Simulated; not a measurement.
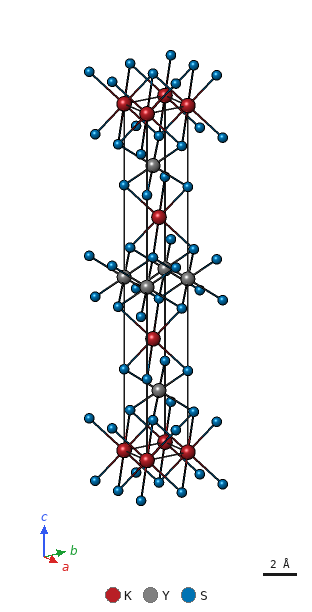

The starting point is crystalline KYS2 (set up in R-3m) in its unrelaxed database cell. A ball-and-stick model of the conventional cell (3 times the calculation's cell), seen slightly off an axis. Lengths and directions refer to the drawn axes.

Level of theory: DFT PBE, scalar-relativistic, plane waves, PAW. Settings: plane-wave cutoff 420 eV; k-point mesh 9 × 9 × 9; occupations gaussian; smearing width 0.02 eV; no spin polarisation.

Change: The cell is strained by +5.2 % along c and −0.8 % across it (volume +3.4 %) and the S atoms are displaced by 0.37 Å relative to the cell: S3 0.37 Å along −c. No relaxation follows.

Input
```yaml
crystal:
  lattice:
    - [1.9941912721, 1.1513468678, 7.6720962258]
    - [-1.9941912721, 1.1513468678, 7.6720962258]
    - [0.0, -2.3026937355, 7.6720962258]
  atoms:
    - { symbol: K, position: [0.0, 0.0, 0.0] }
    - { symbol: "Y", position: [0.5, 0.5, 0.5] }
    - { symbol: S, position: [0.2182842136, 0.2182842136, 0.2182842136] }
    - { symbol: S, position: [0.7817157864, 0.7817157864, 0.7817157864] }
basis:
  ecutwfc: 420
kpoints:
  mp_grid: { grid: [9, 9, 9] }
hamiltonian:
  xc: pbe
scf:
  occupations: { method: gaussian, width: 0.02 }
output:
  forces: true
  stress: true
  eigenvalues: true
```

Q: What is the effect?

A: The energy rises by 265 meV per atom. Pressure: 1.2 GPa before, 8.0 GPa after. The principal stresses (compression positive) are 4.2 GPa along c and 9.9 GPa across it. The largest forces, 3 eV/Å, act on S3 and S4; on S3 it points along +c. The forces point straight back along the displacements (cosine −1.00). The gap on the k-mesh goes from 2.34 to 2.26 eV. Among the bonded contacts that change: K–S 3.174 → 3.509 Å, S–Y 2.755 → 2.591 Å. The space group stays R-3m (No. 166).

Drawn alike, the variant:

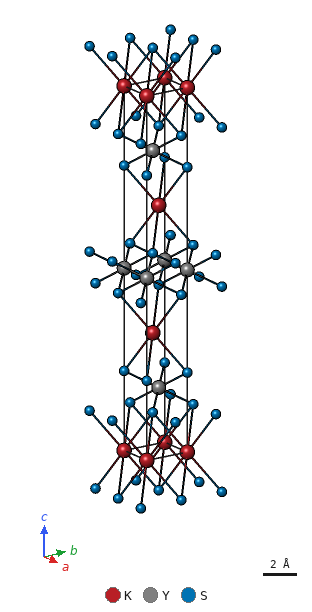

Of two timed runs behind this (PBE single point; inputs of 4 atoms), the shorter took 9.2 s of wall time and the longer 10 s, on one thread (processor not recorded). The program was a development build.
